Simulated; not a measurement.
**CoSn3: density, localisation and related maps**

The calculation's input:

```
crystal:
  lattice:
    - [8.48624822, -3.11950966, 0.0]
    - [8.48624822, 3.11950966, 0.0]
    - [0.0, 0.0, 6.24619064]
  atoms:
    - { symbol: Co, position: [0.42016542, 0.42016542, 0.0] }
    - { symbol: Co, position: [0.92016542, 0.92016542, 0.5] }
    - { symbol: Co, position: [0.57983458, 0.57983458, 0.0] }
    - { symbol: Co, position: [0.07983458, 0.07983458, 0.5] }
    - { symbol: Sn, position: [0.83693444, 0.16306556, 0.16257766] }
    - { symbol: Sn, position: [0.33693444, 0.66306556, 0.33742234] }
    - { symbol: Sn, position: [0.66306556, 0.33693444, 0.66257766] }
    - { symbol: Sn, position: [0.16306556, 0.83693444, 0.83742234] }
    - { symbol: Sn, position: [0.02329107, 0.64685299, 0.1909067] }
    - { symbol: Sn, position: [0.52329107, 0.14685299, 0.3090933] }
    - { symbol: Sn, position: [0.14685299, 0.52329107, 0.6909067] }
    - { symbol: Sn, position: [0.64685299, 0.02329107, 0.8090933] }
    - { symbol: Sn, position: [0.35314701, 0.97670893, 0.1909067] }
    - { symbol: Sn, position: [0.85314701, 0.47670893, 0.3090933] }
    - { symbol: Sn, position: [0.47670893, 0.85314701, 0.6909067] }
    - { symbol: Sn, position: [0.97670893, 0.35314701, 0.8090933] }
basis:
  ecutwfc: 500
kpoints:
  mp_grid: { grid: [6, 6, 6] }
hamiltonian:
  xc: r2scan
scf:
  occupations: { method: gaussian, width: 0.1 }
output:
  forces: true
  stress: true
  eigenvalues: true
  populations: true
  write_density: true
  write_potential: true
  elf: true
  volumetric_format: npy
```

Launched as:

```sh
dft run input.yaml --threads 4 --pin off --max-ram 10240MiB --backend cpu --events-out ev --progress --plain --runs-dir out
```

Below, planes, directions and counts refer to the conventional cell (a = 16.97 Å, b = 6.24 Å, c = 6.25 Å, α = 90.00°, β = 90.00°, γ = 90.00°).

Space group Cmce; a cell that goes back to a database of computed crystals (as listed there, or changed since), not necessarily the ambient phase; computed without spin polarisation.

Computed with an electronic-structure code, DFT r2SCAN, scalar-relativistic, plane waves, PAW.

The density is the valence pseudo-density of a PAW calculation; it isn't the true density close to the nuclei.

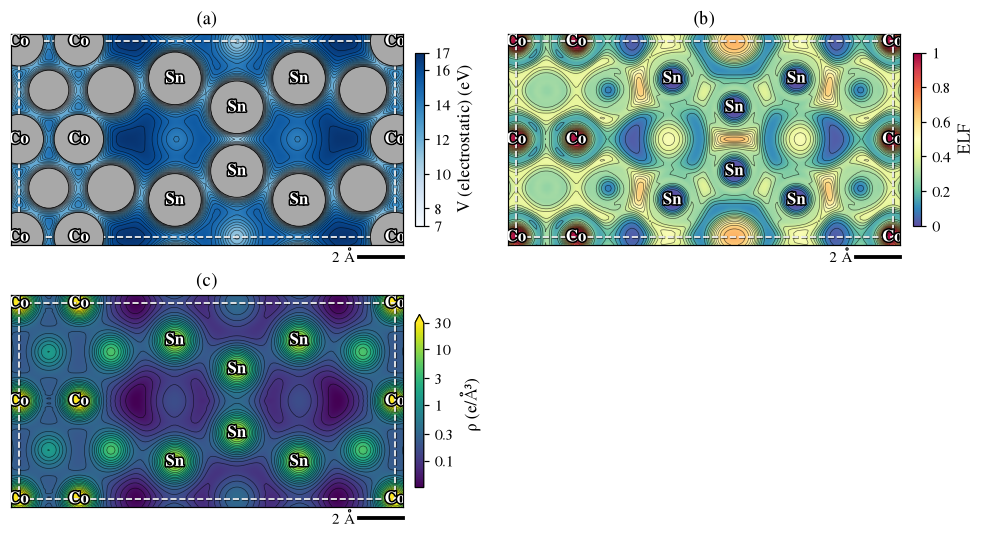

Figure 1. (a) electrostatic potential energy of an electron; (b) ELF; (c) valence electron density on the (011) plane of the conventional cell. Grey discs cover the atomic cores in the potential map.

Q: What do the fields say about this system?

A: The plane passes through Co and Sn nuclei.
Atoms just off the plane (Sn, 0.5 Å away) can leave unmarked features too.
Co–Co (2.71 Å): ρ is about 0.27 e/Å³ halfway; the ELF is about 0.30 at the midpoint.
Sn–Sn (2.87 Å): ρ is about 0.35 e/Å³ halfway; the ELF peaks at about 0.70 between the atoms.
Between the atoms the lowest density in this plane is 0.03 e/Å³.
The features right at Co lie inside the PAW spheres, where the map follows smoothed inner orbitals and isn't to be read closely.
Outside the cores the potential energy rises away from the atoms and is highest about 2.3 Å from the nearest atoms; its zero is arbitrary.

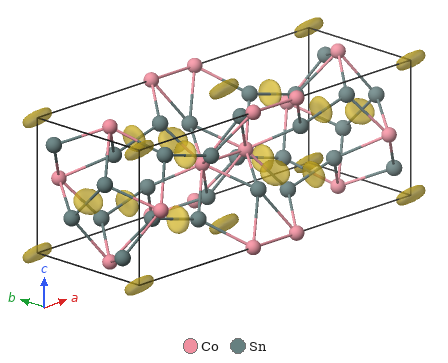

Figure 2. Isosurface of the ELF at 0.55 (yellow), seen at an oblique angle. Only the valence region is drawn (cores and ρ < 0.01 e/Å³ removed). Sticks mark near contacts.

Q: What do the ELF domains correspond to?

A: The surface consists of twelve regions between bonded Sn–Sn atoms, counted in one cell of 32 atoms. Regions shared between cells count once. Profiles from the grid: Co–Sn (2.68 Å): the ELF is about 0.45 at the midpoint.

Q: Metal or insulator at this level of theory?

A: It is gapless in this calculation (a metal or semimetal).

The r2SCAN single point behind this (16 atoms in its input) took 3.7 min on 4 threads of Intel Xeon at 2.5 GHz (Skylake/Cascade Lake), with a peak memory of 3.7 GiB. The host was shared with other jobs. The program was a development build.
